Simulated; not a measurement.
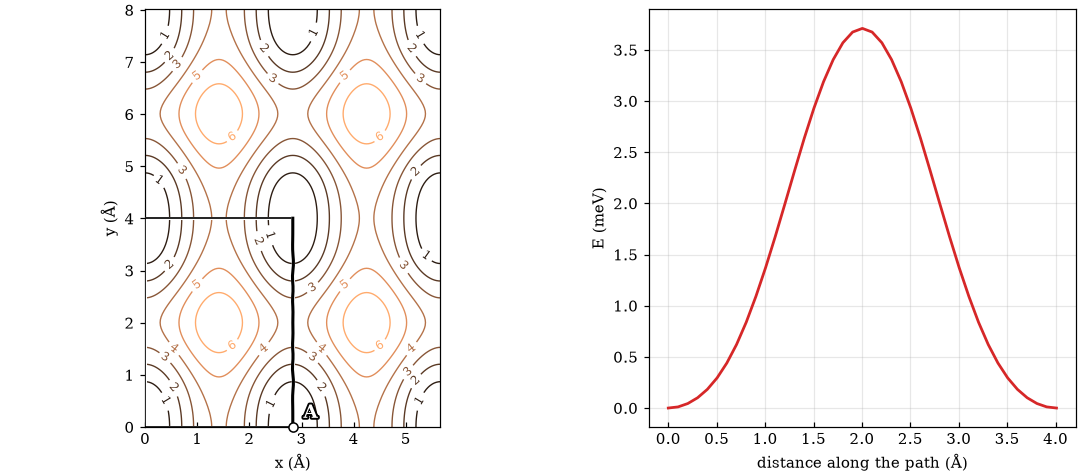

CO on a W(110) slab cut from the Fm-3m phase, its upper half relaxed before the scan (16 atoms of substrate and one adsorbate in a 2 × 2 cell). 
- CO (O end down) is moved over the surface cell at a fixed height above a rigid substrate; the origin of the map has the adsorbate above W13; the height is held at 3.70 Å.
- Places are given modulo a cell vector. The map is drawn in real space over the plane of the surface.
- The grid has 6 × 10 points; 24 points were computed and 36 follow by symmetry.
- Places are given in fractions of the 1 × 1 surface cell.
- All energies are given in meV relative to the lowest grid point.
- At a fixed height the lowest place need not be the adsorption site. The runs have no spin polarisation; a magnetic state may lie lower.
- The calculation used DFT PBE+D3(BJ), scalar-relativistic, plane waves, PAW. Settings: cutoff 420 eV, k-mesh 5×4×1, gaussian smearing 0.1 eV, no spin polarisation.

In the figure: contour lines labelled in meV, a line along the lowest path, the outline of one cell of the 2 × 2 shown, the energy along the path at the right, the start A. Between grid points the surface is interpolated.

> Describe the path and its barrier.

The easiest path leads from the well at the top site over a surface W atom, (0/6, 0/10) of the cell vectors to its copy one period on. Its highest point lies about 3.7 meV above the bottom of the first well on the interpolated surface, at the trough between two rows of top atoms, (0/6, 5/10) of the cell vectors. This is the barrier on the constrained surface; relaxing the other coordinates would change it.

PAW datasets: the set soft_1.

Cost: the run behind this (18 atoms in its input) took 14 min of wall time on 4 threads of Intel Xeon 6975P-C (Granite Rapids). The command was `dft run input.yaml --threads 4 --pin off --max-ram 12288MiB --backend cpu --events-out ev --progress --plain --runs-dir out`. The host was shared, so the time is rough. The program was a development build.
